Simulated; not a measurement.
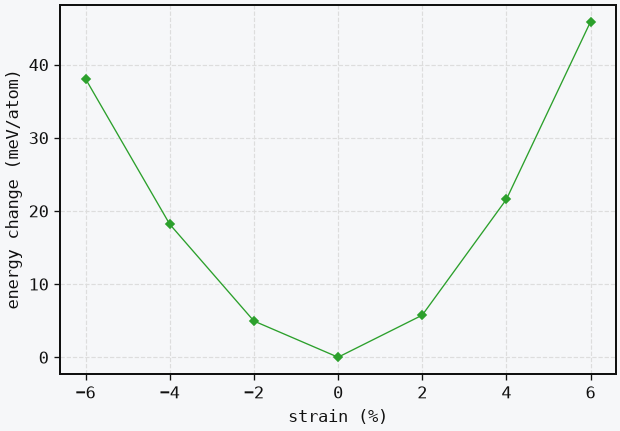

The picture above shows the energy change against strain for YHg, space group Pm-3m (No. 221).

Cell as given: a = 3.666 Å, b = 3.666 Å, c = 3.666 Å, α = 90.00°, β = 90.00°, γ = 90.00°; 2 atoms.

Computed with an electronic-structure code: energy, stress and cell of a relaxed crystal along a series of strains, atoms and what the cell freedom names relaxed within the symmetry; plane waves with PAW datasets, Γ-centred k mesh; energies extrapolated to zero smearing. Level: PBEsol, no spin polarisation.

wave cutoff 420 eV; k mesh 14×14×14; occupations Gaussian; smearing width 0.1 eV; strain kind biaxial in the ab plane; cell freedom length and tilt of c free.

Give the values behind the plot as a table.

```
strain (%)  energy change (meV/atom)
        -6                     38.05
        -4                     18.18
        -2                      4.95
         0                      0.00
         2                      5.75
         4                     21.58
         6                     45.87
```

Wall-clock times with 2 atoms in the input: PBEsol single point, 4.2 s; PBEsol cell relaxation (6 runs), 45 to 62 s each. They ran on one thread of Arm Neoverse V2. This isn't a like-for-like benchmark. The hosts were shared with other jobs. The program was a development build.
